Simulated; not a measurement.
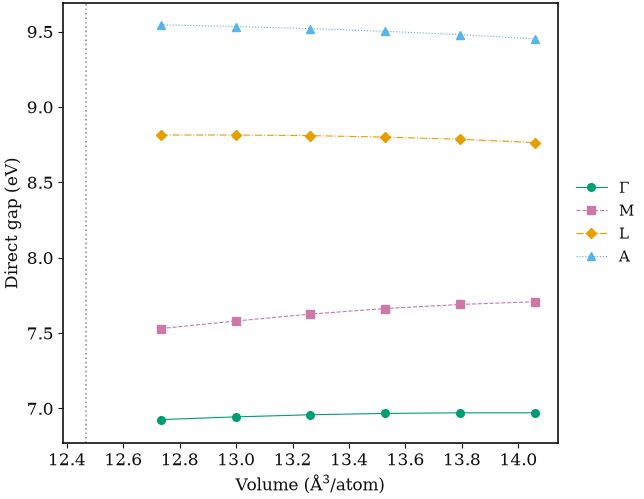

Direct gap at each named k point. One run is left out (dotted line).

System: LuF₃, space group P-3m1 (No. 164), 4 atoms in the cell. The cell is scaled at fixed shape and fractional positions. At 13.26 Å³/atom, a = 3.816 Å, c = 4.207 Å (hexagonal axes). Computed with an electronic-structure code: PBE, built-in PAW, no spin polarisation, no spin-orbit coupling, 8×8×6 k mesh, 420 eV cutoff, Fermi-Dirac smearing of 0.05 eV.

| volume | Γ (eV) | M (eV) | L (eV) | A (eV) |
| --- | --- | --- | --- | --- |
| 12.73 Å³/atom | 6.93 | 7.53 | 8.81 | 9.54 |
| 13.00 Å³/atom | 6.94 | 7.58 | 8.81 | 9.53 |
| 13.26 Å³/atom | 6.96 | 7.63 | 8.81 | 9.52 |
| 13.53 Å³/atom | 6.97 | 7.66 | 8.80 | 9.50 |
| 13.79 Å³/atom | 6.97 | 7.69 | 8.79 | 9.48 |
| 14.06 Å³/atom | 6.97 | 7.71 | 8.76 | 9.45 |

Q: Fill in the row for 12.47 Å³/atom.

A: Fits through the other points against the logarithm of the volume give 6.92 eV at Γ (a straight line), 7.47 eV at M (a parabola), 8.83 eV at L (a straight line) and 9.57 eV at A (a straight line). The run itself gives 6.90, 7.47, 8.81 and 9.55 eV, within 0.02 eV of the estimates.

Q: What are the deformation potentials dE/d ln V?

A: Straight lines against ln V have slopes of +0.6 eV at Γ, +2.0 eV at M, −0.4 eV at L and −0.8 eV at A.

The smallest gap over all k points computed is 6.77, 6.79, 6.80, 6.81, 6.81, 6.81 and 6.80 eV in turn; it lies up to 0.17 eV under the lowest value plotted. Spin-orbit coupling is left out, which matters for Lu. LDA, GGA and most meta-GGA functionals understate gaps. Semilocal functionals put the filled 4f levels of Lu too high. The cell comes from a database of computed structures, and whether it is the stable form of this composition wasn't checked. The mesh misses K and H, where a smaller gap can lie.

Run times: 7 timed runs behind this (PBE single point; inputs of 4 atoms) took 4.4 to 5.9 s of wall time each (median 5.5 s), on 2 threads of Arm Neoverse N1. Launch command: `dft run input.yaml --threads 2 --pin off --max-ram 5120MiB --backend cpu --events-out ev --progress --plain --runs-dir out`. The hosts were shared, and the program was a development build.
